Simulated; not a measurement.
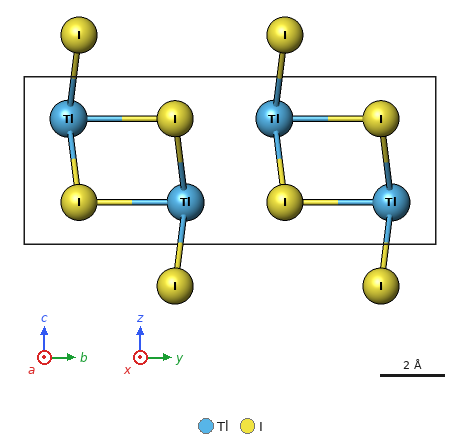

A scan of a crystal of TlI (Cmcm): the cell is strained equally along x and y and separately along z, with the atoms kept at their fractional coordinates. x, y and z are the Cartesian axes of the input. The picture shows the reference cell. A ball-and-stick model of the conventional cell (2 times the calculation's cell), repeated 1 × 1 × 1 with one cell outlined, seen along the a axis. Lengths and directions refer to the drawn axes.

The calculation used an electronic-structure code, DFT LDA, scalar-relativistic, plane waves, PAW. (plane-wave cutoff 420 eV; k-point mesh 6 × 6 × 6; occupations gaussian; smearing width 0.05 eV; no spin polarisation). Energies (free energies at the smearing named) are counted from the cell as listed in its source, which wasn't relaxed.

```
Tl I
1.0
     2.29100   -6.46000    0.00000
     2.29100    6.46000    0.00000
     0.00000    0.00000    5.25100
Tl I
2 2
Cartesian
  2.2910 -1.3954 1.3128
  2.2910 1.3954 3.9383
  2.2910 -4.7378 1.3128
  2.2910 4.7378 3.9383
```

**Give the energy at each point on a grid with rows −0.030, −0.015, 0.000, 0.015, 0.030 and columns −0.030, −0.015, 0.000, 0.015, 0.030 (strain along x and y; strain along z).**

Rows: strain along x and y; columns: strain along z; values in meV/atom.

```csv
,−0.030,−0.015,0.000,0.015,0.030
−0.030,−25.8,−23.7,−19.7,−14.2,−7.2
−0.015,−21.8,−17.8,−12.1,−5.0,3.4
0.000,−12.9,−7.2,0.0,8.5,18.2
0.015,0.0,7.3,15.9,25.8,36.6
0.030,16.5,25.2,35.1,46.1,58.0
```

In pairs of (strain along x and y; strain along z): the lowest computed point lies at (−0.030, −0.030) (−25.8 meV/atom), the highest at (0.030, 0.030) (58.0 meV/atom). It lies on the edge of the grid, so the true minimum may be outside the range scanned. The pressure runs from −3.0 GPa at (0.030, 0.030) to −0.2 GPa at (−0.030, −0.030).

Limits of the set-up: without a dispersion correction the spacing of layers or molecules that only dispersion holds together is unreliable.

Cost: 24 of the runs behind this (LDA single point; inputs of 4 atoms) took 14 to 21 s of wall time each (median 15 s), on one thread of Arm Neoverse V1. Launch command: `dft run input.yaml --threads 1 --pin off --max-ram 2560MiB --backend cpu --events-out ev --progress --plain --runs-dir out`. The hosts were shared with other jobs. The program was a development build.
